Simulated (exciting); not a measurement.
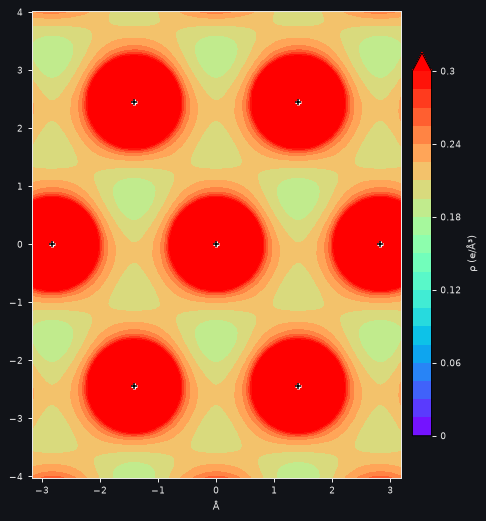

The electron density on a plane through atoms (crosses mark nuclei in the plane).

Level of theory: Kohn-Sham DFT of a periodic cell, PBEsol, all-electron LAPW+lo, shipped species files (exciting).

Candidates:
A. Al, a = 2.83 Å, b = 2.83 Å, c = 9.19 Å, α = 90.00°, β = 90.00°, γ = 120.00°. Space group P6₃/mmc; a cell that goes back to a database of computed crystals (as listed there, or changed since), not necessarily the ambient phase.
B. Bi, a = 3.24 Å, b = 3.22 Å, c = 6.44 Å, α = 90.00°, β = 90.72°, γ = 90.00°. Space group P2/m; a cell that goes back to a database of computed crystals (as listed there, or changed since), not necessarily the ambient phase.
C. Ti, a = 2.81 Å, b = 2.85 Å, c = 2.88 Å, α = 60.57°, β = 61.60°, γ = 60.85°. Space group P-1.

Question: Which system is this?

Answer: Candidate A: Al on the (001) plane of the conventional cell, which holds Al. Al–Al (2.83 Å): ρ at the midpoint is about 0.21 e/Å³.

Timing: 3 timed runs behind this (PBEsol single point) needed 3.8 to 5 min of wall time each, on one thread of Arm Neoverse V1 or Intel Xeon 6975P-C (Granite Rapids). Launch command: `OMP_NUM_THREADS=1 exciting_smp`. The hosts were shared with other jobs.
